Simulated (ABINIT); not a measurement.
## Run report: CrSe2, hubbard response calculation (part 1 of 3)

CrSe2 (3 atoms in the cell), computed with Kohn-Sham DFT of a periodic cell, PBEsol, DFT+U, unnamed-code PAW PBE default generated set, frozen core, spin-polarised (ABINIT 10.8.3).

The structure derives from a Materials Project entry.

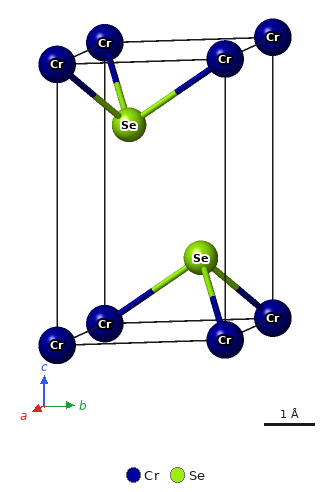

Fig. 1: The input geometry (ball-and-stick view of the cell of the calculation, seen slightly off an axis).

Input file
```
# Datasets
ndtset 2

# Pseudopotentials
pp_dirpath "./"
pseudos "Cr.GGA_PBE-dft.xml, Se.GGA_PBE-dft.xml"

# Structure
acell 3*1.0 Angstrom
rprim
     3.5280658036     0.0000000000     0.0000000000
    -1.7640329018     3.0553946121     0.0000000000
     0.0000000000     0.0000000000     5.7730268628
ntypat 2
znucl 24 34
natom 3
typat 1 2 2
xred
            0.0            0.0            0.0
            1/3            2/3   0.2471489900
            2/3            1/3   0.7528510100

# Plane-wave basis
ecut 14.0
pawecutdg 28.0
pawxcdev 0
pawovlp 30

# k points
kptopt 2
ngkpt 4 4 2
nshiftk 1
shiftk 0.0 0.0 0.0

# Exchange and correlation
ixc -116133

# Bands and occupations
nband 29
occopt 3
tsmear 0.05 eV

# Spin
nsppol 2
spinat
     0.0000000000     0.0000000000     3.0000000000
     0.0000000000     0.0000000000     0.0000000000
     0.0000000000     0.0000000000     0.0000000000
nsym 1

# DFT+U
usepawu 1
lpawu 2 -1
upawu 0.0 0.0 eV
jpawu 0.0 0.0 eV
dmatpuopt 2

# SCF cycle
nstep 120
tolvrs 1.0e-9

# Output
prteig 0
prtebands 0
prtden 0
prtwf 0

# Linear response
irdwfk 1
macro_uj 1
pawujat 1
pawujv1 -0.1 eV
pawujv2 0.1 eV
```

File gs.abi
```
# Pseudopotentials
pp_dirpath "./"
pseudos "Cr.GGA_PBE-dft.xml, Se.GGA_PBE-dft.xml"

# Structure
acell 3*1.0 Angstrom
rprim
     3.5280658036     0.0000000000     0.0000000000
    -1.7640329018     3.0553946121     0.0000000000
     0.0000000000     0.0000000000     5.7730268628
ntypat 2
znucl 24 34
natom 3
typat 1 2 2
xred
            0.0            0.0            0.0
            1/3            2/3   0.2471489900
            2/3            1/3   0.7528510100

# Plane-wave basis
ecut 14.0
pawecutdg 28.0
pawxcdev 0
pawovlp 30

# k points
kptopt 2
ngkpt 4 4 2
nshiftk 1
shiftk 0.0 0.0 0.0

# Exchange and correlation
ixc -116133

# Bands and occupations
nband 29
occopt 3
tsmear 0.05 eV

# Spin
nsppol 2
spinat
     0.0000000000     0.0000000000     3.0000000000
     0.0000000000     0.0000000000     0.0000000000
     0.0000000000     0.0000000000     0.0000000000
nsym 1

# DFT+U
usepawu 1
lpawu 2 -1
upawu 0.0 0.0 eV
jpawu 0.0 0.0 eV
dmatpuopt 2

# SCF cycle
nstep 120
tolvrs 1.0e-9

# Output
prteig 0
prtebands 0
prtden 0
```

Hardware: 1 thread of Arm Neoverse V2, 24 GiB of memory available, shared host.

Launch command:
```bash
abinit gs.abi > log 2>&1
ln -s gso_WFK runi_DS1_WFK
ln -s gso_WFK runi_DS2_WFK
abinit run.abi > log 2>&1
lruj runo_DS1_LRUJ.nc runo_DS2_LRUJ.nc > lruj.log 2>&1
```

What the program printed
```
.Version 10.8.3 of ABINIT
 DATASET    1 : space group P1 (#  1); Bravais aP (primitive triclinic)
================================================================================
 Values of the parameters that define the memory need for DATASET  1.
     intxc =       0    ionmov =       0      iscf =      17    lmnmax =      31
     lnmax =       9     mgfft =      40  mpssoang =       4    mqgrid =    3001
     natom =       3  nloc_mem =       2    nspden =       2   nspinor =       1
    nsppol =       2      nsym =       1    n1xccc =       1    ntypat =       2
    occopt =       3   xclevel =       2
       mpw =        1054          nfft =       23040          nkpt =          20
 PAW method is used; the additional fine FFT grid is defined by:
   mgfftf=        54    nfftf =     55296
================================================================================
================================================================================

 DATASET    2 : space group P1 (#  1); Bravais aP (primitive triclinic)
================================================================================
 Values of the parameters that define the memory need for DATASET  2.
     intxc =       0    ionmov =       0      iscf =      17    lmnmax =      31
     lnmax =       9     mgfft =      40  mpssoang =       4    mqgrid =    3001
     natom =       3  nloc_mem =       2    nspden =       2   nspinor =       1
    nsppol =       2      nsym =       1    n1xccc =       1    ntypat =       2
    occopt =       3   xclevel =       2
       mpw =        1054          nfft =       23040          nkpt =          20
 PAW method is used; the additional fine FFT grid is defined by:
   mgfftf=        54    nfftf =     55296
================================================================================
================================================================================

--------------------------------------------------------------------------------
------------- Echo of variables that govern the present computation ------------
--------------------------------------------------------------------------------
 -outvars: echo values of preprocessed input variables --------
            acell      1.8897261259E+00  1.8897261259E+00  1.8897261259E+00 Bohr
              amu      5.19961000E+01  7.89600000E+01
         atvshift1      -0.00367   -0.00367   -0.00367   -0.00367   -0.00367
                        -0.00367   -0.00367   -0.00367   -0.00367   -0.00367
                         0.00000    0.00000    0.00000    0.00000    0.00000
                         0.00000    0.00000    0.00000    0.00000    0.00000
                         0.00000    0.00000    0.00000    0.00000    0.00000
                         0.00000    0.00000    0.00000    0.00000    0.00000
         atvshift2       0.00367    0.00367    0.00367    0.00367    0.00367
                         0.00367    0.00367    0.00367    0.00367    0.00367
                         0.00000    0.00000    0.00000    0.00000    0.00000
                         0.00000    0.00000    0.00000    0.00000    0.00000
                         0.00000    0.00000    0.00000    0.00000    0.00000
                         0.00000    0.00000    0.00000    0.00000    0.00000
           diemix      4.50000000E-01
             ecut      1.40000000E+01 Hartree
           irdwfk           1
              ixc     -116133
           jdtset        1    2
           kptopt           2
         kptrlatt        4    0    0      0    4    0      0    0    2
          kptrlen      2.18188794E+01
            lpawu           2      -1
         macro_uj        1
            natom           3
            nband          29
        natvshift        5
           ndtset           2
            ngfft          24      24      40
          ngfftdg          32      32      54
             nkpt          20
           nspden           2
           nsppol           2
            nstep         120
             nsym           1
           ntypat           2
           occopt           3
        pawecutdg      2.80000000E+01 Hartree
          pawovlp      3.0000000000E+01
           pawujv1    -3.6749322176E-03 Hartree
           pawujv2     3.6749322176E-03 Hartree
         pawxcdev           0
           prtden           0
        prtebands           0
           prteig           0
            prtwf           0
            rprim      3.5280658036E+00  0.0000000000E+00  0.0000000000E+00
                      -1.7640329018E+00  3.0553946121E+00  0.0000000000E+00
                       0.0000000000E+00  0.0000000000E+00  5.7730268628E+00
          spgroup           1
           spinat      0.0000000000E+00  0.0000000000E+00  3.0000000000E+00
                       0.0000000000E+00  0.0000000000E+00  0.0000000000E+00
                       0.0000000000E+00  0.0000000000E+00  0.0000000000E+00
           tolvrs      1.00000000E-09
           tsmear      1.83746611E-03 Hartree
            typat      1  2  2
          usepawu           1
           useylm           1
           xangst      0.0000000000E+00  0.0000000000E+00  0.0000000000E+00
                       1.3051631641E-17  2.0369297414E+00  1.4267977584E+00
                       1.7640329018E+00  1.0184648707E+00  4.3462291044E+00
            xcart      0.0000000000E+00  0.0000000000E+00  0.0000000000E+00
                       2.4664009298E-17  3.8492393490E+00  2.6962570004E+00
                       3.3335390615E+00  1.9246196745E+00  8.2131826878E+00
             xred      0.0000000000E+00  0.0000000000E+00  0.0000000000E+00
                       3.3333333333E-01  6.6666666667E-01  2.4714899000E-01
                       6.6666666667E-01  3.3333333333E-01  7.5285101000E-01
            znucl       24.00000   34.00000

================================================================================

 chkinp: Checking input parameters for consistency, jdtset=   1.

 chkinp: Checking input parameters for consistency, jdtset=   2.

================================================================================
== DATASET  1 ==================================================================

--- !DatasetInfo
iteration_state: {dtset: 1, }
dimensions: {natom: 3, nkpt: 20, mband: 29, nsppol: 2, nspinor: 1, nspden: 2, mpw: 1054, }
cutoff_energies: {ecut:  14.0, pawecutdg:  28.0, }
electrons: {nelect:   4.60000000E+01, charge:   0.00000000E+00, occopt:   3.00000000E+00, tsmear:   1.83746611E-03, }
meta: {optdriver: 0, ionmov: 0, optcell: 0, iscf: 17, paral_kgb: 0, }
...

 Real(R)+Recip(G) space primitive vectors, cartesian coordinates (Bohr,Bohr^-1):
 R(1)=  6.6670781  0.0000000  0.0000000  G(1)=  0.1499907  0.0865972  0.0000000
 R(2)= -3.3335391  5.7738590  0.0000000  G(2)=  0.0000000  0.1731944  0.0000000
 R(3)=  0.0000000  0.0000000 10.9094397  G(3)=  0.0000000  0.0000000  0.0916637
 Unit cell volume ucvol=  4.1995636E+02 bohr^3
 Angles (23,13,12)=  9.00000000E+01  9.00000000E+01  1.20000000E+02 degrees

 Coarse grid specifications (used for wave-functions):

 getcut: wavevector=  0.0000  0.0000  0.0000  ngfft=  24  24  40
         ecut(hartree)=     14.000   => boxcut(ratio)=   2.13721

 Fine grid specifications (used for densities):

 getcut: wavevector=  0.0000  0.0000  0.0000  ngfft=  32  32  54
         ecut(hartree)=     28.000   => boxcut(ratio)=   2.01498

--- Pseudopotential description ------------------------------------------------
- pspini: atom type   1  psp file is ./Cr.GGA_PBE-dft.xml
 Pseudopotential format is: paw10
 basis_size (lnmax)=  9 (lmn_size= 31), orbitals=   0   0   0   1   1   2   2   2   3
 Spheres core radius: rc_sph= 2.63805767
 Shapefunction is NUMERIC type: directly read from atomic data file
 Radius for shape functions =  2.63805767
 Compensation charge density is not taken into account in XC energy/potential

- pspini: atom type   2  psp file is ./Se.GGA_PBE-dft.xml
 Pseudopotential format is: paw10
 basis_size (lnmax)=  8 (lmn_size= 30), orbitals=   0   0   1   1   2   2   2   3
 Spheres core radius: rc_sph= 2.63805767
 Shapefunction is NUMERIC type: directly read from atomic data file
 Radius for shape functions =  2.63805767
 Compensation charge density is not taken into account in XC energy/potential

   4.96442228E+03                                ecore*ucvol(ha*bohr**3)
--------------------------------------------------------------------------------

-inwffil : will read wavefunctions from disk file runi_DS1_WFK

 ******************************************
 DFT+U Method used: FLL
 ******************************************

================================================================================

--- !BeginCycle
iteration_state: {dtset: 1, }
solver: {iscf: 17, nstep: 120, nline: 4, wfoptalg: 10, }
tolerances: {tolvrs: 1.00E-09, }
...

     iter   Etot(hartree)      deltaE(h)  residm     nres2   difmagsph maxmagsph
 ETOT  1  -355.41882991229    -3.554E+02 4.030E-05 3.355E-02 2.642E+00 2.642E+00
 ETOT  2  -355.41888727127    -5.736E-05 3.114E-05 7.398E-02 2.376E-02 2.618E+00
 ETOT  3  -355.41875627159     1.310E-04 3.009E-05 8.624E-04 1.305E-02 2.631E+00
 ETOT  4  -355.41875654380    -2.722E-07 1.214E-05 7.642E-05 8.546E-04 2.632E+00
 ETOT  5  -355.41875643213     1.117E-07 1.304E-05 1.098E-05 1.149E-04 2.632E+00
 ETOT  6  -355.41875643533    -3.198E-09 6.267E-06 5.551E-07 9.744E-05 2.632E+00
 ETOT  7  -355.41875643708    -1.751E-09 7.069E-06 6.149E-08 7.035E-06 2.632E+00
 ETOT  8  -355.41875643758    -5.081E-10 3.408E-06 8.506E-09 5.862E-06 2.632E+00
 ETOT  9  -355.41875643774    -1.532E-10 3.864E-06 1.455E-09 3.129E-06 2.632E+00
 ETOT 10  -355.41875643776    -2.490E-11 1.859E-06 9.769E-10 8.472E-07 2.632E+00

 At SCF step   10       nres2   =  9.77E-10 < tolvrs=  1.00E-09 =>converged.

 Cartesian components of stress tensor (hartree/bohr^3)
  sigma(1 1)=  1.70655155E-04  sigma(3 2)=  6.95144524E-12
  sigma(2 2)=  1.70655175E-04  sigma(3 1)= -1.88657569E-12
  sigma(3 3)=  6.74310413E-05  sigma(2 1)=  8.30619043E-12

--- !ResultsGS
iteration_state: {dtset: 1, }
comment   : Summary of ground state results
lattice_vectors:
- [  6.6670781,   0.0000000,   0.0000000, ]
- [ -3.3335391,   5.7738590,   0.0000000, ]
- [  0.0000000,   0.0000000,  10.9094397, ]
lattice_lengths: [   6.66708,    6.66708,   10.90944, ]
lattice_angles: [ 90.000,  90.000, 120.000, ] # degrees, (23, 13, 12)
lattice_volume:   4.1995636E+02
convergence: {deltae: -2.490E-11, res2:  9.769E-10, residm:  1.859E-06, diffor: null, }
etotal    :  -3.55418756E+02
entropy   :   0.00000000E+00
fermie    :   9.94355821E-02
cartesian_stress_tensor: # hartree/bohr^3
- [  1.70655155E-04,   8.30619043E-12,  -1.88657569E-12, ]
- [  8.30619043E-12,   1.70655175E-04,   6.95144524E-12, ]
- [ -1.88657569E-12,   6.95144524E-12,   6.74310413E-05, ]
pressure_GPa:  -4.0085E+00
xred      :
- [  0.0000E+00,   0.0000E+00,   0.0000E+00, Cr]
- [  3.3333E-01,   6.6667E-01,   2.4715E-01, Se]
- [  6.6667E-01,   3.3333E-01,   7.5285E-01, Se]
cartesian_forces: # hartree/bohr
- [ -2.53754892E-07,  -5.17293940E-08,   5.95637674E-07, ]
- [  1.27339899E-07,   2.48541324E-08,  -3.59203752E-04, ]
- [  1.26414992E-07,   2.68752616E-08,   3.58608114E-04, ]
force_length_stats: {min:   6.49501127E-07, max:   3.59203775E-04, mean:   2.39487138E-04, }
...

 Integrated electronic and magnetization densities in atomic spheres:
 ------------------------------------------------------------------------------------------------------------
 Radius=ratsph(iatom), smearing ratsm=  0.0000. Diff(up-dn)=approximate z local magnetic moment.
    Atom    Radius    up_density   dn_density  Total(up+dn)  Diff(up-dn)
    1 Cr   2.63806     8.055233     5.422952     13.478184     2.632281
    2 Se   2.63806     7.474033     7.647349     15.121382    -0.173315
    3 Se   2.63806     7.474033     7.647349     15.121382    -0.173315
 ------------------------------------------------------------------------------------------------------------
  Sum:                23.003299    20.717649     43.720948     2.285650
 Total magnetization (from the atomic spheres):                2.285650
 Total magnetization (exact up - dn):                          2.309084

 ---------- DFT+U DATA ---------------------------------------------------

 ====== For Atom     1, occupations for correlated orbitals. lpawu =   2

 Atom   1. Occ. for lpawu and for spin  1 =   3.42748
 Atom   1. Occ. for lpawu and for spin  2 =   0.85515
 => On atom   1,  local Mag. for lpawu is       -2.572329

 == Occupation matrix for correlated orbitals:

 Occupation matrix for spin  1
     0.70241    0.00000   -0.00000    0.12909    0.00000
     0.00000    0.59595   -0.00000    0.00000    0.12909
    -0.00000   -0.00000    0.83076   -0.00000   -0.00000
     0.12909    0.00000   -0.00000    0.59595    0.00000
     0.00000    0.12909   -0.00000    0.00000    0.70241

 Occupation matrix for spin  2
     0.16034   -0.00000   -0.00000   -0.10824   -0.00000
    -0.00000    0.23221    0.00000    0.00000   -0.10824
    -0.00000    0.00000    0.07007    0.00000    0.00000
    -0.10824    0.00000    0.00000    0.23221   -0.00000
    -0.00000   -0.10824    0.00000   -0.00000    0.16034

 ---------- calculate U, (J) start ----------

 All pawujat  ok and equal to   1
 macro_uj=1 and nspden=2: standard determination of Hubbard U-parameter

*********************************************************************
************************  Linear Response U  ************************

 Info printed for perturbed atom:    1

  Perturbations           Occupations
 --------------- -----------------------------
    alpha [eV]     Unscreened      Screened
 --------------- -----------------------------
   0.0000000000   4.2670669262   4.2670669262
  -0.1000000000   4.2920922999   4.2826529312

                    Scalar response functions:
                    Chi0 [eV^-1]:     -0.55612
                    Chi [eV^-1]:      -0.15586

 The scalar U from the two-point regression scheme is   4.61784 eV.
*********************************************************************
*********************************************************************
Note: For more reliable linear regressions of the response
matrices, it is advised that you have more than two points.
See the LRUJ protocol for more information.

 URES      ii    nat       r_max    U(J)[eV]   U_ASA[eV]   U_inf[eV]
 URES       1      1     0.00000     1.15446     1.06716     0.84084
 URES       2      8    13.21280     4.04773     3.74164     2.94813
 URES       3     27    15.19670     4.44702     4.11073     3.23895
 URES       4     64    26.42560     4.54570     4.20195     3.31082
 URES       5    125    28.43660     4.58090     4.23448     3.33645
 URES       6    216    39.63840     4.59646     4.24886     3.34779

 ---------- calculate U, (J) end --------------

================================================================================

 ----iterations are completed or convergence reached----
```

Run time: the ABINIT run behind this (3 atoms in its input) needed 7.1 min of wall time on one thread of Arm Neoverse V2. The machine was shared with other jobs, which can slow a run.
